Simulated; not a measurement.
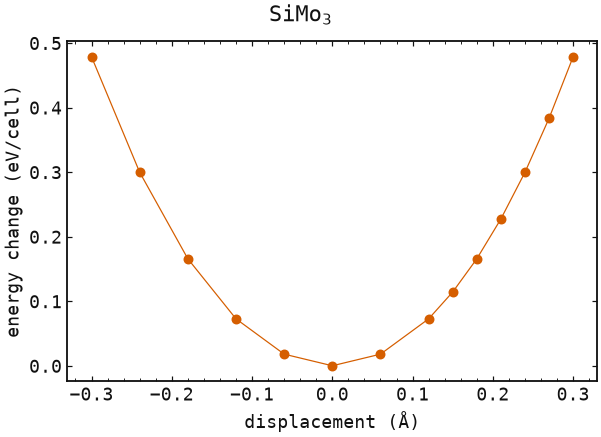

The picture above shows the energy change against displacement for SiMo₃, space group Pm-3n (No. 223).

Starting cell:
```
CELL_PARAMETERS angstrom
4.86159 0.00000 0.00000
0.00000 4.86159 0.00000
0.00000 0.00000 4.86159
ATOMIC_POSITIONS crystal
Si 0.00000 0.00000 0.00000
Si 0.50000 0.50000 0.50000
Mo 0.25000 0.00000 0.50000
Mo 0.50000 0.75000 0.00000
Mo 0.75000 0.00000 0.50000
Mo 0.50000 0.25000 0.00000
Mo 0.00000 0.50000 0.75000
Mo 0.00000 0.50000 0.25000
```

Method: one atom of a crystal moved along a line, all else fixed, by plane-wave density functional theory with PAW datasets, free energies less that of the undisturbed cell, pressure positive in compression; scalar-relativistic. Level: PBEsol, no spin polarisation.

wave cutoff 420 eV; k mesh 8×8×8; occupations Gaussian; smearing width 0.15 eV; k shift (0, 0, 0) (mesh steps); start relaxed; moved atom 1; direction (0, 0, 1) (Cartesian unit vector).

The points at displacement −0.24, −0.12, 0.06, 0.18 and 0.3 follow from computed ones by symmetry.

From this curve and the settings, what does the calculation give for the force along the direction (sum over moved atoms) and pressure at the same points?

The force along the direction (sum over moved atoms) falls from 3.38 eV/Å at displacement −0.30 Å to −3.38 eV/Å at 0.30 Å, and changes sign near 0.00 Å. The pressure goes from 2.122 GPa at displacement −0.30 Å to 2.122 GPa at 0.30 Å, not monotonically, with a low of 0.027 GPa at 0.00 Å.

| displacement (Å) | force along the direction (sum over moved atoms) (eV/Å) | pressure (GPa) |
| --- | --- | --- |
| −0.30 | 3.38 | 2.122 |
| −0.24 | 2.60 | 1.358 |
| −0.18 | 1.88 | 0.772 |
| −0.12 | 1.22 | 0.357 |
| −0.06 | 0.60 | 0.109 |
| 0.00 | 0.00 | 0.027 |
| 0.06 | −0.60 | 0.109 |
| 0.12 | −1.22 | 0.357 |
| 0.15 | −1.55 | 0.543 |
| 0.18 | −1.88 | 0.772 |
| 0.21 | −2.23 | 1.043 |
| 0.24 | −2.60 | 1.358 |
| 0.27 | −2.98 | 1.718 |
| 0.30 | −3.38 | 2.122 |

Timing: 9 of the runs behind this (PBEsol single point; inputs of 8 atoms) took 26 to 39 s of wall time each (median 28 s), on 2 threads of AMD EPYC (Zen 3) or Intel Xeon Platinum 8488C (Sapphire Rapids). Launch command: `dft run input.yaml --threads 2 --pin off --max-ram 5120MiB --backend cpu --events-out ev --progress --plain --runs-dir out`. The hosts were shared, so the times are rough. The program was a development build.
